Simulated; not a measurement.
# A series of single points on BN

System: BN (I-4m2, 2 atoms in the cell).
Method: DFT r2SCAN, scalar-relativistic, plane waves, PAW, no spin polarisation.

The 5 runs differ only in the geometry, by a strain of the cell at fixed fractional positions. Against run 3, the strain is εzz = η. The structure derives from a Materials Project entry.

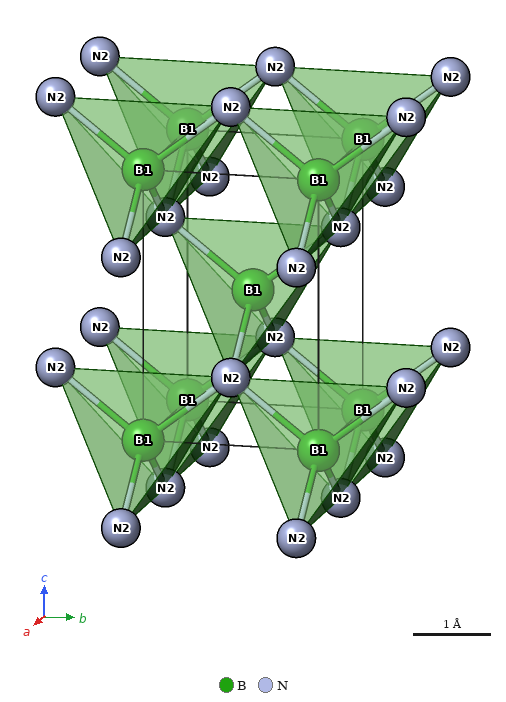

Figure 1. The structure of run 3 (polyhedral view of the cell 2 times as large as that of the calculation, set on its symmetry axes, seen slightly off an axis; polyhedra are completed across the faces of the cell; atoms are numbered from 1 in the order of the input).

**Input of run 3**
```yaml
crystal:
  lattice:
    - [0.0, 1.66796092, 1.813001]
    - [1.66796092, 0.0, 1.813001]
    - [1.66796092, 1.66796092, 0.0]
  atoms:
    - { symbol: B, position: [0.0, 0.0, 0.0] }
    - { symbol: "N", position: [0.75, 0.75, 0.75] }
basis:
  ecutwfc: 500
kpoints:
  mp_grid: { grid: [12, 12, 12] }
hamiltonian:
  xc: r2scan
scf:
  occupations: { method: gaussian, width: 0.05 }
output:
  forces: true
  stress: true
  eigenvalues: true
```

Run 4 differs from it as follows:
```diff
-    - [0.0, 1.66796092, 1.813001]
-    - [1.66796092, 0.0, 1.813001]
+    - [0.0, 1.66796092, 1.88552104]
+    - [1.66796092, 0.0, 1.88552104]
```

**Results, with one run withheld**

| run | strain parameter η (%) | free energy per atom, from the lowest run given (meV) | pressure (GPa) | gap on the mesh (eV) |
| --- | --- | --- | --- | --- |
| 1 | −8.0000 | 214.52 | 141.73 | 5.27 |
| 2 | −4.0000 | 72.74 | 107.76 | 4.76 |
| 3 | 0.0000 | 0.00 | 79.04 | 4.30 |
| 4 | 4.0000 | ? | ? | ? |
| 5 | 8.0000 | 36.52 | 34.48 | 3.50 |

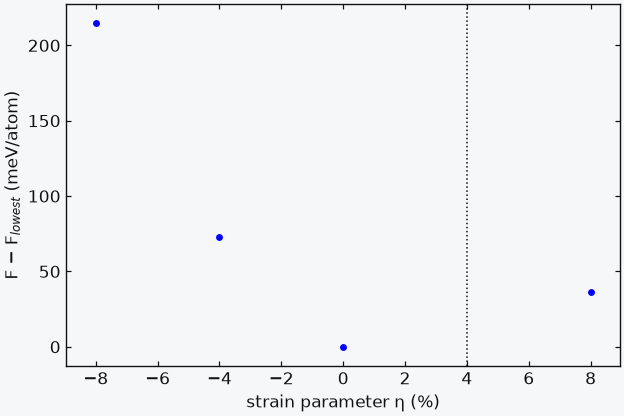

Figure 2. Free energy per atom of the runs given; the dotted line marks run 4.

Fit the runs given and predict run 4.

A quadratic polynomial in the coordinate, fitted to the 4 runs given, misses them by at most 1.83 meV per atom. With x = η + 1.0000, it reads F = 11.677 − 15.026 x + 1.9791 x² (meV per atom). At run 4 it gives −13.98 meV per atom, and the run itself gives −10.04. The fit has its minimum at η = 2.7962 %. The gap on the mesh goes, without turning, from 5.27 eV in run 1 to 3.50 eV in run 5; run 4 has 3.89 eV. These are gaps of this functional on this mesh, which can miss the band edges; they aren't the measured gap.

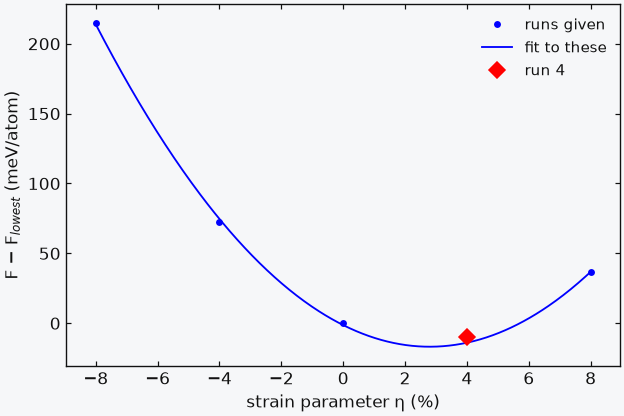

Figure 3. The fit and the withheld run.

**Output, shortened to warnings, some set-up lines, iterations and results (run 4)**
```
Basis set: ecut = 500 eV, 275 PW (Γ), exchange–correlation on 80×80×72 points (64 copies of the dense FFT grid, shifted against one another)
Symmetry: 8 space group operations
k-points: 163 of 1728 (time reversal used)
Initial density: superposition of atomic densities (neutral atoms: chi_scale 0, normalization atom), corrected by the library's trained network
[...]
SCF iter   1: F=—  HF=-543.431758 eV  |F-HF|=—  |Δ(HF+E_count)|=         —  Δρ=1.13e-2  dr2=7.93e-3  dr2_τ=4.38e-1  ethr=1.77e-3  ⟨swp⟩=4.6  Hψ=8688  notcnv=0
SCF iter   2: F=—  HF=-543.540963 eV  |F-HF|=—  |Δ(HF+E_count)|=   1.09e-1  Δρ=7.30e-3  dr2=2.24e-3  dr2_τ=1.22e-4  ethr=9.91e-5  ⟨swp⟩=2.0  Hψ=3913  notcnv=0
SCF iter   3: F=—  HF=-543.541104 eV  |F-HF|=—  |Δ(HF+E_count)|=   1.41e-4  Δρ=8.32e-4  dr2=4.32e-5  dr2_τ=1.84e-5  ethr=2.80e-5  ⟨swp⟩=3.0  Hψ=2607  notcnv=0
SCF iter   4: F=—  HF=-543.541133 eV  |F-HF|=—  |Δ(HF+E_count)|=   2.84e-5  Δρ=1.21e-4  dr2=8.82e-7  dr2_τ=1.73e-7  ethr=5.40e-7  ⟨swp⟩=2.0  Hψ=1902  notcnv=0
SCF iter   5: F=—  HF=-543.541133 eV  |F-HF|=—  |Δ(HF+E_count)|=   3.15e-7  Δρ=6.23e-5  dr2=2.45e-7  dr2_τ=2.40e-8  ethr=1.10e-8  ⟨swp⟩=2.1  Hψ=1842  notcnv=0
SCF iter   6: F=-543.541133 eV  HF=-543.541133 eV  |F-HF|=8.20e-9  |Δ(HF+E_count)|=   4.90e-8  Δρ=3.37e-5  dr2=6.94e-8  dr2_τ=2.48e-9  ethr=1.25e-9  ⟨swp⟩=5.0  Hψ=6354  …
SCF 1 converged in 6 iterations: F = -543.541133 eV  dr2 = 6.94e-8
SCF converged after 6 iterations
Free energy (F): -543.541133 eV
Harris-Foulkes:  -543.541133 eV  (|F-HF|=8.20e-9)
Internal energy: -543.541133 eV  (E = F + TS)
E sigma→0 (E₀):  -543.541133 eV
Fermi energy:    15.536649 eV
--- Per-component energies (eV) ---
  E_band       = 33.530696
  E_kinetic    = 193.271625
  E_local      = -162.332086  (includes V_loc(G=0)·N_el)
  E_nonlocal   = 57.039995
  E_hartree    = 46.327102
  E_xc         = -94.017844
  E_vxc        = -130.200751  (∫ρ·V_xc dr)
  E_paw        = -210.224885  (= ΣΔE_a)
  E_vpaw       = -23.999322  (= ΣTr[D̂ρ^β])
  E_aug_tail   = 0.000023  (compensation charges beyond the density's cutoff)
  E_vtau       = 7.094688  (kinetic-family band-sum trace: ∫τ·v_τ [+ j·A + Jᵃ·Aᵃ] dr)
  E_ewald      = -373.557057
  E_core_change = -0.048007  (= ΣΔE_core)
  E_smearing   = -0.000000  (= −TS)
  E_closure    = 0.000000  (closes the sum)
  Σ components = -543.541133   (vs F -543.541133, Δ=0.00e0)
--- Forces (eV/Å), atoms counted from 1 ---
  atom   1  B     -0.00000000    -0.00000000     0.00000000
  atom   2  N      0.00000000     0.00000000     0.00000000
  max |Σ_I F_I| component: 4.30e-16 eV/Å
--- Stress (GPa, compression-positive) ---
       89.888714      -0.000000       0.000000
       -0.000000      89.888714       0.000000
        0.000000       0.000000     -15.290114
  P = ⅓ Tr σ = 54.8291 GPa (548.291 kbar)
```

Timing: 5 timed runs behind this (r2SCAN single point; inputs of 2 atoms) took 1.6 to 3.3 s of wall time each (median 3.2 s), on one thread (processor not recorded). The program was a development build.
